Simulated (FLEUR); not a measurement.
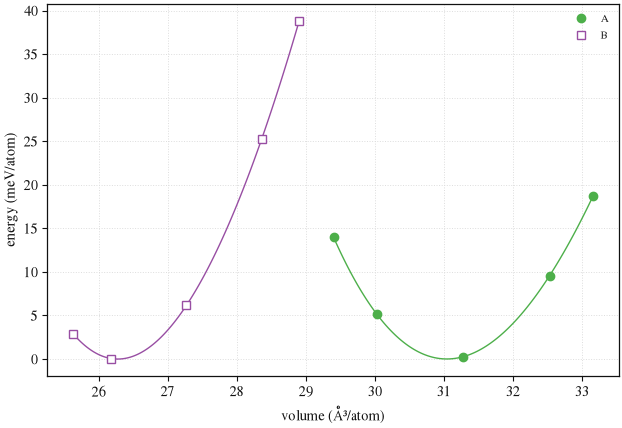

The figure compares two calculations of the energy against volume, each curve from its own zero. The first is for SnTe, space group Fm-3m (No. 225).

The cell holds 2 atoms.

Calculation (FLEUR MaX-R8.1 (later development tree)): all-electron LAPW DFT, no spin polarisation; energies at scaled volumes of the given cell, shape and fractions fixed, counted from the fit's minimum, third-order Birch-Murnaghan fit. Level: PBEsol.

- k mesh: 7×7×7
- occupations: Fermi–Dirac
- smearing width: 0.05 eV
- potentials: all electron
- program settings: basis FLAPW, kmax 4.1 1/bohr

In the second, Te is replaced by Se on all its sites, which gives SnSe in the same structure. The second calculation uses k mesh 8×8×8.

> Which of A and B is the second calculation, and what did the change do?

B. The equilibrium volume falls from 31.04 to 26.28 Å³/atom (−15 %) and the bulk modulus rises from 46.8 to 56.0 GPa (+20 %).

V0 and the bulk modulus come from third-order Birch–Murnaghan fits.
